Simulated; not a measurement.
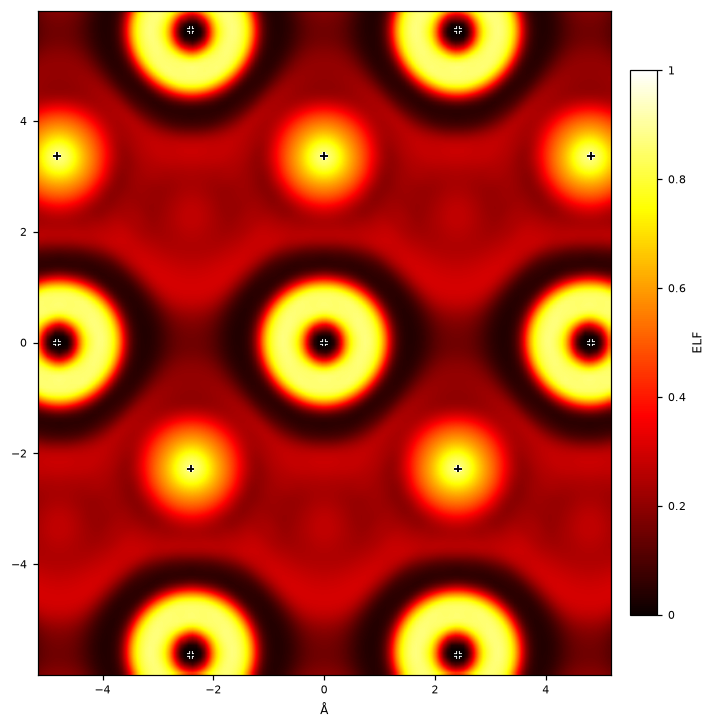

The electron localisation function on a plane through atoms (crosses mark nuclei in the plane).

All numbers below come from DFT r2SCAN, scalar-relativistic, plane waves, PAW.

Candidates:
A. Ta, a = 4.43 Å, b = 4.43 Å, c = 4.43 Å, α = 90.00°, β = 90.00°, γ = 90.00°. Space group Fm-3m; changed on purpose from its base cell (strain +0.050 along x and y, +0.050 along z, atoms carried along); computed pressure about −23 GPa in this cell; computed without spin polarisation.
B. SrAg2, a = 4.82 Å, b = 7.71 Å, c = 8.24 Å, α = 90.00°, β = 90.00°, γ = 90.00°. Space group Imma.

Question: Which candidate gave the map?

Answer: Candidate B: SrAg2 on the (011) plane of the conventional cell, which holds Sr and Ag. Sr–Ag (3.31 Å): the ELF is about 0.10 at the midpoint (no shared electron pair shows on this line). Sr–Ag (3.37 Å): the ELF is about 0.15 at the midpoint (no shared electron pair shows on this line).

Wall times: r2SCAN single point, 9.4 s on one thread of Arm Neoverse V1; r2SCAN cell relaxation (6 atoms), 19 min on one thread of Arm Neoverse V2. This isn't a like-for-like benchmark. The hosts were shared, so the times are rough. The program was a development build.
